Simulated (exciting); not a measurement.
**A series of single points on Y**

System: Y (Fm-3m, 1 atom in the cell).
Method: Kohn-Sham DFT of a periodic cell, PBE, all-electron LAPW+lo, shipped species files, no spin polarisation (exciting sodium).

The 7 runs differ only in the geometry, by an even scaling of the cell at fixed fractional positions. The structure derives from a Materials Project entry.

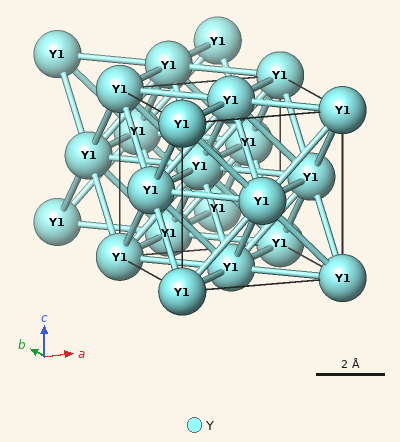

Figure 1. The structure of run 4 (ball-and-stick view of the cell 4 times as large as that of the calculation, set on its symmetry axes, repeated 1 × 2 × 1, seen slightly off an axis; atoms are numbered from 1 in the order of the input).

## Input of run 4
```
<input>
  <title>Y</title>
  <structure speciespath="./" tshift="false">
    <crystal scale="1">
      <basevect>0.000000000000 4.822564178161 4.822564178161</basevect>
      <basevect>4.822564178161 0.000000000000 4.822564178161</basevect>
      <basevect>4.822564178161 4.822564178161 0.000000000000</basevect>
    </crystal>
    <species speciesfile="Y.xml" rmt="2.3">
      <atom coord="0.000000000000 0.000000000000 0.000000000000"/>
    </species>
  </structure>
  <groundstate do="fromscratch" ngridk="9 9 9" rgkmax="9" gmaxvr="14" lmaxapw="10" lmaxmat="10" lmaxvr="8" xctype="GGA_PBE" stype="Fermi Dirac" swidth="0.00183747" nempty="12" ValenceRelativity="iora*" epsengy="1e-05" epspot="1e-05" maxscl="60" tforce="true" outputlevel="normal"/>
  <properties>
    <chargedensityplot>
      <plot3d>
        <box grid="19 19 19">
          <origin coord="0 0 0"/>
          <point coord="1 0 0"/>
          <point coord="0 1 0"/>
          <point coord="0 0 1"/>
        </box>
      </plot3d>
    </chargedensityplot>
    <elfplot>
      <plot3d>
        <box grid="19 19 19">
          <origin coord="0 0 0"/>
          <point coord="1 0 0"/>
          <point coord="0 1 0"/>
          <point coord="0 0 1"/>
        </box>
      </plot3d>
    </elfplot>
    <exccplot>
      <plot3d>
        <box grid="19 19 19">
          <origin coord="0 0 0"/>
          <point coord="1 0 0"/>
          <point coord="0 1 0"/>
          <point coord="0 0 1"/>
        </box>
      </plot3d>
    </exccplot>
  </properties>
</input>
```

Command:
```bash
OMP_NUM_THREADS=1 exciting_smp
```

Lattice vectors (Å) and fractional positions of run 4:
```
   0.000000    2.551991    2.551991
   2.551991    0.000000    2.551991
   2.551991    2.551991    0.000000
Y   0.000000  0.000000  0.000000
```

Run 3 has the same physical settings and fractional positions; its lattice vectors (Å) are:
```
   0.000000    2.534863    2.534863
   2.534863    0.000000    2.534863
   2.534863    2.534863    0.000000
```

## Results, with one run withheld

```csv
run,volume per atom (Å³),"free energy per atom, from the lowest run given (meV)"
1,31.246,5.15
2,31.911,0.00
3,32.576,?
4,33.240,0.36
5,33.905,5.16
6,34.570,12.72
7,35.235,22.98
```

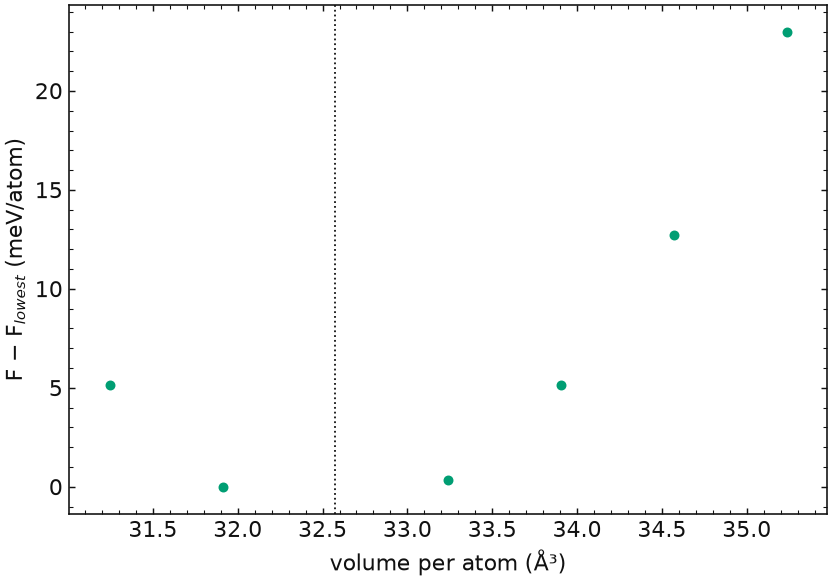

Figure 2. Free energy per atom of the runs given; the dotted line marks run 3.

Fit the runs given and predict run 3.

A cubic polynomial in V^(−2/3) (the Birch–Murnaghan form), fitted to the 6 runs given, misses them by at most 0.05 meV per atom. With x = V^(−2/3) − 0.09661 Å⁻², it reads F = 0.64549 − 2825.6 x + 9.4676e+05 x² − 4.1327e+06 x³ (meV per atom). At run 3 it gives −1.47 meV per atom, and the run itself gives −1.44. The fit has its minimum at 32.537 Å³ per atom, where V d²F/dV² gives 39.1 GPa: the bulk modulus at this level, since symmetry fixes the shape and the positions.

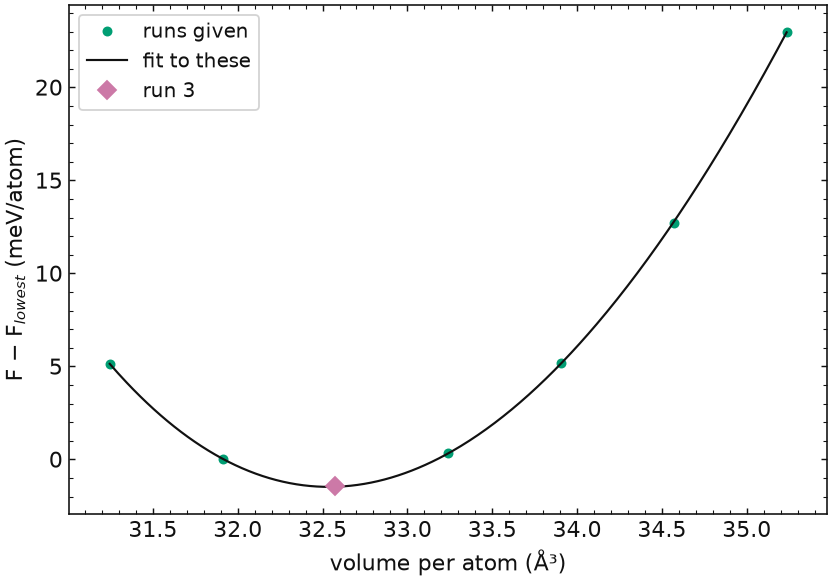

Figure 3. The fit and the withheld run.

## Some lines of the output (run 3)
```
[...]
 Absolute change in total energy   (target) :  0.122236E-03  ( 0.100000E-04)
 Total energy                               :     -3385.71411712
 Fermi energy                               :         0.26386974
 DOS at Fermi energy (states/Ha/cell)       :        47.60575132
 Absolute change in total energy   (target) :  0.247600E-04  ( 0.100000E-04)
 Total energy                               :     -3385.71411672
 DOS at Fermi energy (states/Ha/cell)       :        47.60575068
 Absolute change in total energy   (target) :  0.395542E-06  ( 0.100000E-04)
 Total energy                               :     -3385.71411549
 Fermi energy                               :         0.26386975
 DOS at Fermi energy (states/Ha/cell)       :        47.60575750
 Absolute change in total energy   (target) :  0.123685E-05  ( 0.100000E-04)
 Total energy                               :     -3385.71411555
 DOS at Fermi energy (states/Ha/cell)       :        47.60575784
```

Wall times: PBE equation of state (6 runs), 27 to 29 s each; PBE single point, 40 s. They ran on one thread of Arm Neoverse V1. This isn't a like-for-like benchmark. The hosts were shared with other jobs, which can slow a run.
